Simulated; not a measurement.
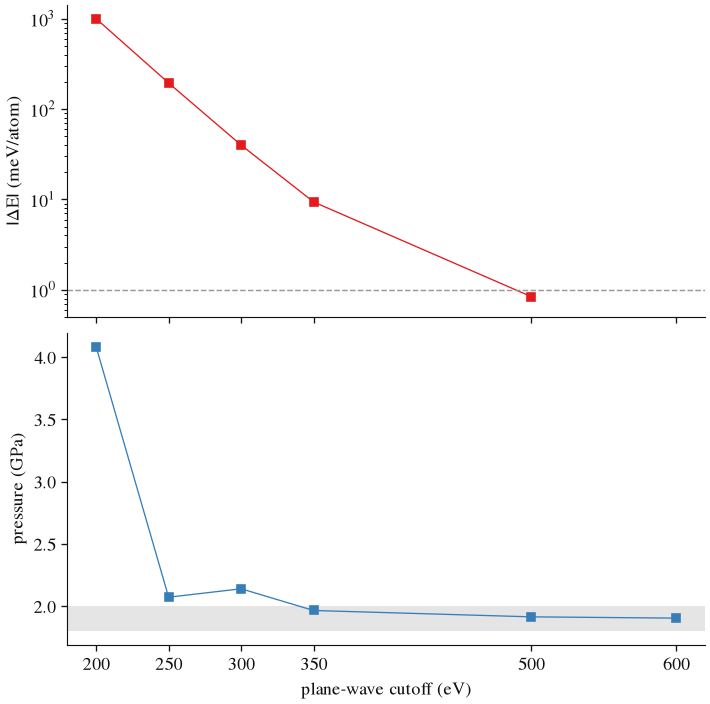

One cell, run at 6 values of the plane-wave cutoff (density cutoff scaled with it).
- system: ScAl2 (P1, 6 atoms in the cell)
- method: DFT r2SCAN, scalar-relativistic, plane waves, PAW; 6×6×6 k-mesh, Gaussian smearing of 0.1 eV
ΔE is the free energy less its value at the largest setting, 600 eV.
Dashed lines or grey bands mark the tolerance: 1 meV/atom and 0.1 GPa.
The pressure holds the program's Pulay correction for the finite basis; without it, low cutoffs would be much further off.
The atoms sit off their equilibrium sites.

What is enough for the free energy to 1 meV/atom?

Answer. The free energy is within 1 meV/atom of the largest setting's value from 500 eV on. It is off by 1000 meV/atom at 200 eV, 40 meV/atom at 300 eV and 9.4 meV/atom at 350 eV (always above it). The smaller bases give higher energies, which fall towards the limit as the basis grows.

How does the pressure behave (tolerance 0.1 GPa)?

Answer. The pressure is within 0.1 GPa of the largest setting's value from 350 eV on. It is 4.1 GPa at 200 eV, 2.1 GPa at 250 eV, 2.1 GPa at 300 eV and 1.9 GPa at 600 eV.

Time and hardware: 6 timed runs behind this (r2SCAN single point; inputs of 6 atoms) took 47 s to 2.4 min of wall time each (median 70 s), on one thread of Intel Xeon at 2.5 GHz (Skylake/Cascade Lake). The hosts were shared, so the times are rough. The program was a development build.
